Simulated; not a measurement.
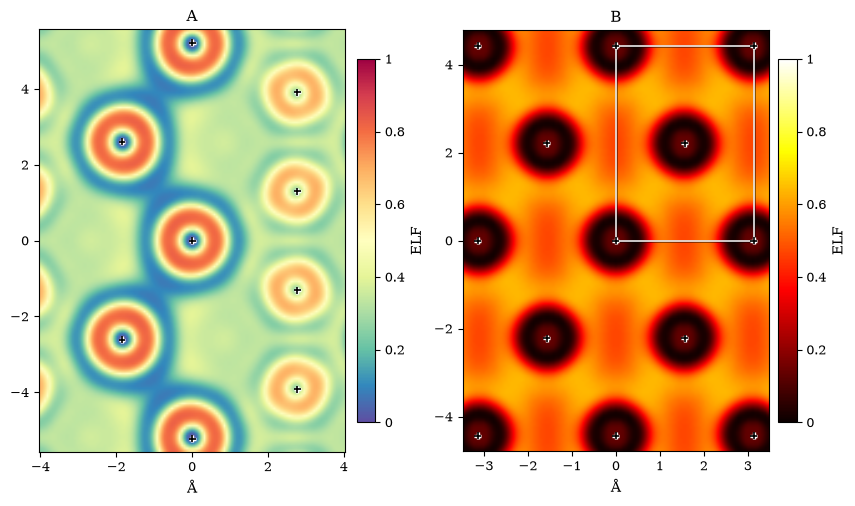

The ELF of 2 systems, each on a plane through atoms (crosses mark nuclei in the plane).

Level of theory: DFT r2SCAN, scalar-relativistic, plane waves, PAW.

System 1: Al, the (101) plane of the conventional cell. Space group Im-3m; a structure from a database of computed crystals, not necessarily the ambient phase; changed on purpose from its base cell (strain -0.015 along x and y, -0.015 along z, atoms carried along); computed pressure about 5 GPa in this cell; computed without spin polarisation.

```yaml
crystal:
  lattice:
    - [3.13470, 0.00000, 0.00000]
    - [0.00000, 3.13470, 0.00000]
    - [0.00000, 0.00000, 3.13470]
  atoms:
    - { symbol: Al, position: [0.00000, 0.00000, 0.00000] }
    - { symbol: Al, position: [0.50000, 0.50000, 0.50000] }
```

System 2: ZrIr2, the (101) plane of the conventional cell. Space group Fd-3m; computed without spin polarisation.

```yaml
crystal:
  lattice:
    - [7.38461, 0.00000, 0.00000]
    - [0.00000, 7.38461, 0.00000]
    - [0.00000, 0.00000, 7.38461]
  atoms:
    - { symbol: Zr, position: [0.00000, 0.00000, 0.00000] }
    - { symbol: Zr, position: [0.50000, 0.50000, 0.00000] }
    - { symbol: Zr, position: [0.50000, 0.00000, 0.50000] }
    - { symbol: Zr, position: [0.00000, 0.50000, 0.50000] }
    - { symbol: Zr, position: [0.25000, 0.25000, 0.25000] }
    - { symbol: Zr, position: [0.75000, 0.75000, 0.25000] }
    - { symbol: Zr, position: [0.75000, 0.25000, 0.75000] }
    - { symbol: Zr, position: [0.25000, 0.75000, 0.75000] }
    - { symbol: Ir, position: [0.62500, 0.12500, 0.12500] }
    - { symbol: Ir, position: [0.12500, 0.62500, 0.12500] }
    - { symbol: Ir, position: [0.12500, 0.12500, 0.62500] }
    - { symbol: Ir, position: [0.62500, 0.62500, 0.62500] }
    - { symbol: Ir, position: [0.62500, 0.37500, 0.37500] }
    - { symbol: Ir, position: [0.12500, 0.87500, 0.37500] }
    - { symbol: Ir, position: [0.12500, 0.37500, 0.87500] }
    - { symbol: Ir, position: [0.62500, 0.87500, 0.87500] }
    - { symbol: Ir, position: [0.87500, 0.37500, 0.12500] }
    - { symbol: Ir, position: [0.37500, 0.87500, 0.12500] }
    - { symbol: Ir, position: [0.37500, 0.37500, 0.62500] }
    - { symbol: Ir, position: [0.87500, 0.87500, 0.62500] }
    - { symbol: Ir, position: [0.87500, 0.12500, 0.37500] }
    - { symbol: Ir, position: [0.37500, 0.62500, 0.37500] }
    - { symbol: Ir, position: [0.37500, 0.12500, 0.87500] }
    - { symbol: Ir, position: [0.87500, 0.62500, 0.87500] }
```

**Match each panel to its system.**

Panel A is system 2, ZrIr2: the plane holds Zr and Ir. Ir–Ir (2.61 Å): the ELF is about 0.35 at the midpoint. Panel B is system 1, Al: the plane holds Al. Al–Al (2.71 Å): the ELF peaks at about 0.65 between the atoms.

Wall times: r2SCAN single point, 5 s on one thread of Arm Neoverse V1; r2SCAN cell relaxation (6 atoms), 90 s on one thread of Arm Neoverse V2. Launch command: `dft run input.yaml --threads 1 --pin off --max-ram 2560MiB --backend cpu --events-out ev --progress --plain --runs-dir out`. Each time covers all that its run computed. The hosts were shared, and the program was a development build.
